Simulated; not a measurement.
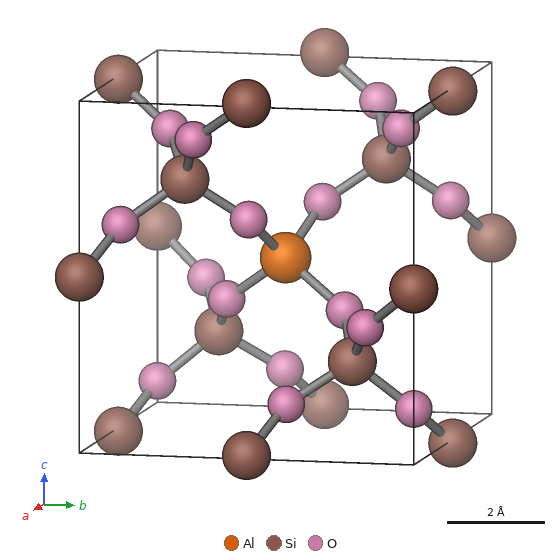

An orthographic ball-and-stick view of the structure, slightly off an axis. Atoms at the boundary of the supercell (the box) are drawn once for each face, edge or corner they touch. The host is SiO₂, in a cell of 24 sites, and the cell carries a charge of -1.

### How does this supercell depart from the perfect host?

Aluminium on a silicon site (a substitutional impurity). It is bonded to four O in a tetrahedral arrangement at about 1.7 Å.

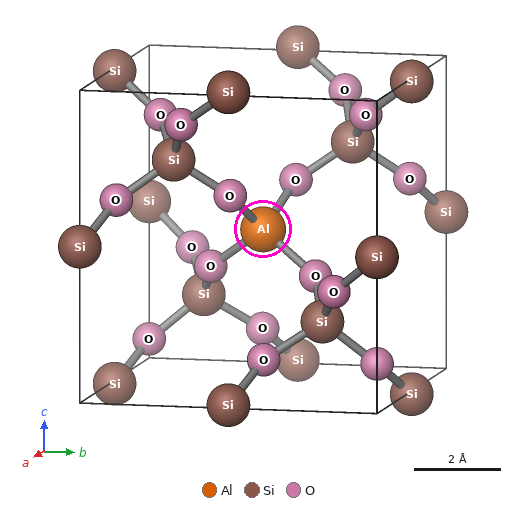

The same cell with a ring at the defect's site.

The atoms were relaxed in the host's cell with DFT PBE, scalar-relativistic, plane waves, PAW.

Time and hardware: the PBE relaxation behind this (24 atoms in its input) needed 4.1 s of wall time on 8 threads of Arm Neoverse V1, with a peak memory of 0.45 GiB. The machine was shared, and the program was a development build.
